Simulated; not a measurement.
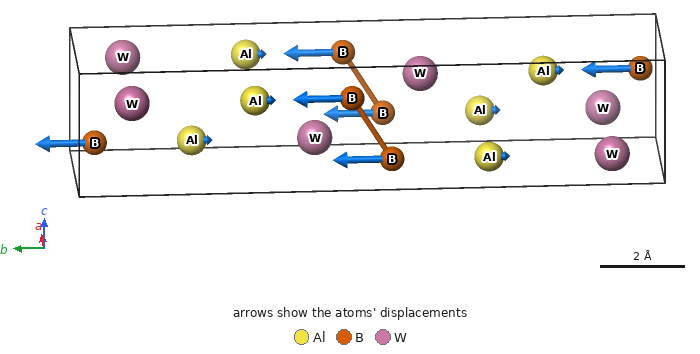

One vibrational mode of a crystal of AlBW at the zone centre. The blue arrows give the relative displacements of the atoms. A ball-and-stick model of the conventional cell (2 times the calculation's cell), seen from a free direction. Lengths and directions refer to the drawn axes. Only the shorter bonds are drawn.

Computed with DFT PBE, scalar-relativistic, plane waves, PAW. (plane-wave cutoff 420 eV; k-point mesh 12 × 12 × 12; occupations fermi dirac; smearing width 0.15 eV; no spin polarisation)

The frequencies depend somewhat on the k-mesh and the smearing.

Q: Give the symmetry, activity and frequency of this mode.

A: This is the B₂u mode at 16.4 THz, optical level 13 of 15, counted from below, infrared-active by symmetry. The W atoms hardly move; the B sublattice moves against the Al sublattice, along b; the kinetic energy is shared as B 91 %, Al 8 %, W 1 %. In this calculation the crystal has no gap, so free carriers would screen its infrared response.

Time and hardware: the PBE phonon run behind this took 20 min on one thread of AMD EPYC 7R43 (Zen 3), with a peak memory of 1.8 GiB. Command: `dft run input.yaml --threads 1 --pin off --max-ram 2560MiB --backend cpu --events-out ev --progress --plain --runs-dir out`. The host was shared with other jobs. The program was a development build.
